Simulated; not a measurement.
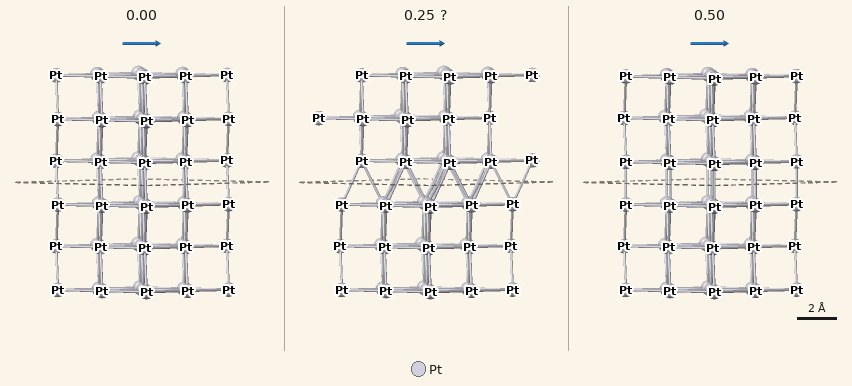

A scan of crystalline Pt (Im-3m): the crystal above a cut along the (0 1 1) plane of the conventional cell (between a plane of Pt below and one of Pt above, 2.22 Å apart) is slid rigidly by fractions of an in-plane lattice vector 4.44 Å long (a generalised stacking fault). One cut stands in each cell, which starts 8.9 Å high; nothing is relaxed, and the dashed outline marks the cut, the arrow on top the direction of slip. The picture is a ball-and-stick view of the layers on both sides of the cut, seen from the side, nearly along the cut plane.

All numbers below come from an electronic-structure code, DFT r2SCAN, scalar-relativistic, plane waves, PAW. (plane-wave cutoff 500 eV; k-point mesh 23 × 23 × 7; occupations gaussian; smearing width 0.15 eV; no spin polarisation). Energies (free energies at the smearing named) are counted from the relaxed crystal.

```
slip (fraction of the lattice vector)  γ (mJ/m²)
                               0.0000          0
                               0.0833        −59
                               0.1667        −22
                               0.2500          ?
                               0.3333       1394
                               0.5000       2783
```

### Estimate the missing energy from the other rows, and compare with the calculation.

A straight line between the two neighbours gives 686 mJ/m². A cubic through the four nearest rows (0.0833, 0.1667, 0.3333, 0.5000) gives, with Lagrange weights, (−0.1997)(−59) + (0.7496)(−22) + (0.5000)(1394) + (−0.0500)(2783) = 553 mJ/m². The calculation gives 468 mJ/m², so the cubic is 85 mJ/m² too high and the straight line 218 mJ/m² too high, as the curve bends upwards here.

The whole profile:

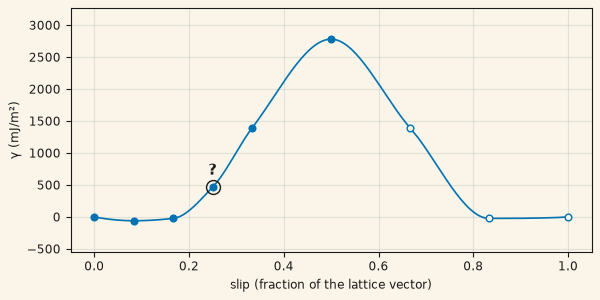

Time and hardware: 6 of the runs behind this (r2SCAN single point; inputs of 4 atoms) needed 29 to 45 s of wall time each (median 42 s), on 2 threads of AMD EPYC 9R45 (Zen 5). Launch command: `dft run input.yaml --threads 2 --pin off --max-ram 5120MiB --backend cpu --events-out ev --progress --plain --runs-dir out`. The hosts were shared, and the program was a development build.
